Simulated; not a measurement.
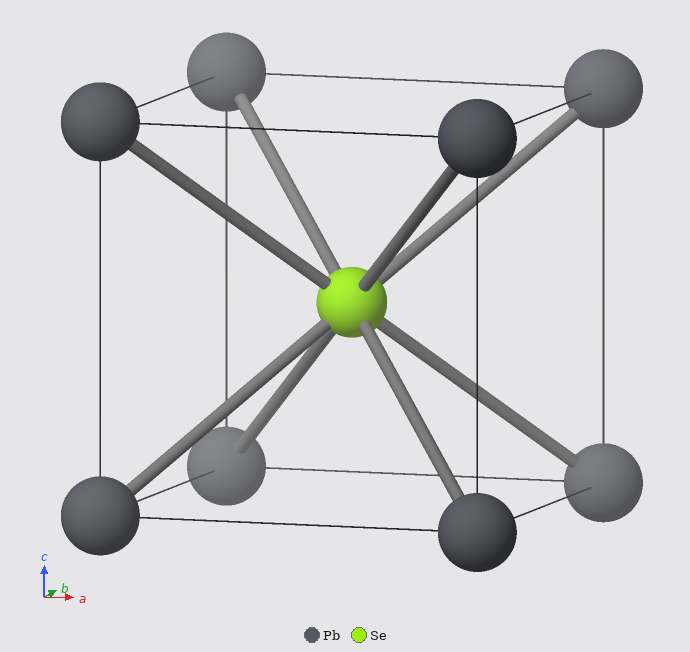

Drawn in the ball-and-stick manner and seen slightly off an axis. Lines trace the edges of the conventional unit cell.

Cell constants: a = 3.961 Å, b = 3.961 Å, c = 3.961 Å, α = 90.00°, β = 90.00°, γ = 90.00°.

Treated as bonds: Pb–Se up to 3.46 Å (cut-off distances).

Find the formula by counting the atoms in the cell.

PbSe. The cell holds 1 Pb, 1 Se, counting shared atoms by their share.

Space group?

Pm-3m (No. 221), with Pb on 1a and Se on 1b.

Name the structure type.

Caesium chloride (CsCl, B2) type.

Provenance: a structure listed in the Materials Project. The cell was then strained or its atoms displaced on purpose. An electronic-structure calculation with the program was run on it.

At this level of theory the cell isn't at rest (stretched, at -6 GPa), so its distances can differ from those at equilibrium, the more so the softer the solid.

Run time: the r2SCAN single point behind this (2 atoms in its input) took 29 s of wall time on one thread (processor not recorded). Launch command: `dft run input.yaml --threads 1 --pin off --max-ram 2560MiB --backend cpu --events-out ev --progress --plain --runs-dir out`. The program was a development build.
